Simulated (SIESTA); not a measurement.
## A series of single points on NbPd3

System: NbPd3 (I4/mmm, 4 atoms in the cell).
Method: Kohn-Sham DFT of a periodic cell, PBEsol, PseudoDojo 0.4 standard, converted to PSML, no spin polarisation (SIESTA 5.4.2).

The 6 runs differ only in the geometry, by an even scaling of the cell at fixed fractional positions. The structure derives from an entry of the Crystallography Open Database.

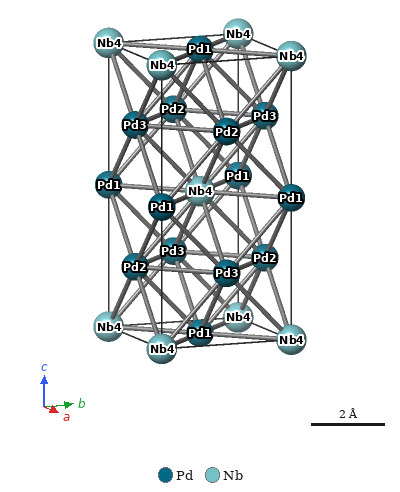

Figure 1. The structure of run 4 (ball-and-stick view of the cell 2 times as large as that of the calculation, set on its symmetry axes, seen slightly off an axis; atoms are numbered from 1 in the order of the input). An atom can appear more than once, as a periodic image.

**Input of run 4**
```
SystemName                      NbPd3
SystemLabel                     NbPd3
NumberOfSpecies                 2
NumberOfAtoms                   4
%block ChemicalSpeciesLabel
  1  46 Pd
  2  41 Nb
%endblock ChemicalSpeciesLabel

LatticeConstant                 1.0 Ang
%block LatticeVectors
    -1.9350000000     1.9350000000     3.9800000000
     1.9350000000    -1.9350000000     3.9800000000
     1.9350000000     1.9350000000    -3.9800000000
%endblock LatticeVectors
AtomicCoordinatesFormat         Fractional
%block AtomicCoordinatesAndAtomicSpecies
     0.5000000000     0.5000000000     0.0000000000  1  Pd
     0.2500000000     0.7500000000     0.5000000000  1  Pd
     0.7500000000     0.2500000000     0.5000000000  1  Pd
     0.0000000000     0.0000000000     0.0000000000  2  Nb
%endblock AtomicCoordinatesAndAtomicSpecies

%block kgrid.MonkhorstPack
   10   0   0  0.0
    0  10   0  0.0
    0   0  10  0.0
%endblock kgrid.MonkhorstPack
XC.Functional                   GGA
XC.Authors                      PBEsol
PAO.BasisSize                   DZP
PAO.EnergyShift                 0.003 Ry
Mesh.Cutoff                     800 Ry
OccupationFunction              FD
ElectronicTemperature           0.05 eV
MaxSCFIterations                120
SCF.MustConverge                false
SCF.Mixer.Method                Pulay
SCF.Mixer.Weight                0.25
SCF.Mixer.History               8
SCF.DM.Tolerance                5.0e-05
SCF.H.Tolerance                 1.0e-03 eV
WriteForces                     true
Charge.Mulliken                 end
%block PAO.Basis
  Pd 5
  n=4 0 2
    2.827 0.000
  n=5 0 2
    8.651 0.000
  n=4 1 2
    3.241 0.000
  n=5 1 1
    8.651
  n=4 2 2
    5.842 0.000
  Nb 5
  n=4 0 2
    3.366 0.000
  n=5 0 2
    9.113 0.000
  n=4 1 2
    3.905 0.000
  n=5 1 1
    9.113
  n=4 2 2
    7.312 0.000
%endblock PAO.Basis
```

Command:
```bash
siesta NbPd3.fdf > NbPd3.out 2>&1
```

Run 2 differs from it as follows:
```diff
-    -1.9350000000     1.9350000000     3.9800000000
-     1.9350000000    -1.9350000000     3.9800000000
-     1.9350000000     1.9350000000    -3.9800000000
+    -1.9088481455     1.9088481455     3.9262096223
+     1.9088481455    -1.9088481455     3.9262096223
+     1.9088481455     1.9088481455    -3.9262096223
```

**Results, with one run withheld**

```csv
run,volume per atom (Å³),"free energy per atom, from the lowest run given (meV)",pressure (GPa)
1,14.008,56.78,19.33
2,14.306,?,?
3,14.604,8.52,7.12
4,14.902,0.00,2.17
5,15.200,0.20,−2.28
6,15.498,8.19,−6.22
```

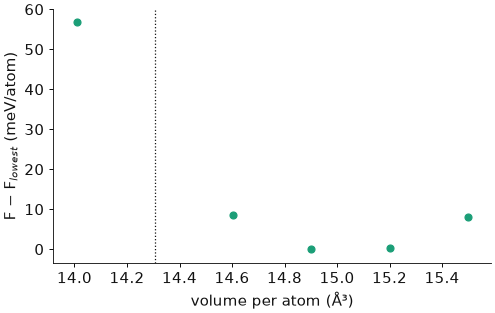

Figure 2. Free energy per atom of the runs given; the dotted line marks run 2.

Fit the runs given and predict run 2.

A cubic polynomial in V^(−2/3) (the Birch–Murnaghan form), fitted to the 5 runs given, misses them by at most 0.02 meV per atom. With x = V^(−2/3) − 0.16569 Å⁻², it reads F = 1.2622 + 2798.5 x + 8.9639e+05 x² + 3.538e+06 x³ (meV per atom). At run 2 it gives 27.02 meV per atom, and the run itself gives 26.96. The slope of the fit gives a pressure −dF/dV of 12.84 GPa there, and the run prints 12.85 GPa. The fit has its minimum at 15.041 Å³ per atom, where V d²F/dV² gives 224 GPa. Cell shape and fractional positions are held, so this is the stiffness under even scaling; the relaxed bulk modulus wasn't computed.

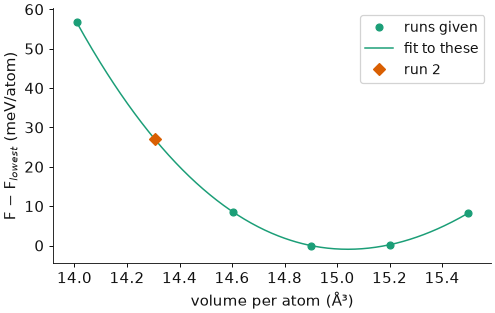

Figure 3. The fit and the withheld run.

**Some lines of the output (run 2)**
```
[...]
outcell: Cell volume (Ang**3)        :     57.2237
stepf: Fermi-Dirac step function
siesta: Etot    =    -12689.908210
siesta: FreeEng =    -12689.916368
        iscf     Eharris(eV)        E_KS(eV)     FreeEng(eV)     dDmax    Ef(eV) dHmax(eV)
siesta: E_KS(eV) =           -12703.3746
siesta: E_KS - E_eggbox =    -12703.3746
siesta: Etot    =    -12703.374607
siesta: FreeEng =    -12703.388547
siesta:         Fermi =      -6.327104
siesta: Cell volume =         57.223740 Ang**3
    Orbital volume contribution        =           6.084779 eV
```

Notes: Points of doubt noted for this run: mulliken charges of long orbitals. With a small basis of atomic orbitals these values can differ much from converged plane-wave results.

Cost: 6 timed runs behind this (PBEsol single point; inputs of 4 atoms) took 5.3 to 6.3 min of wall time each (median 6 min), on one thread of AMD EPYC 7R43 (Zen 3). The hosts were shared with other jobs, which can slow a run.
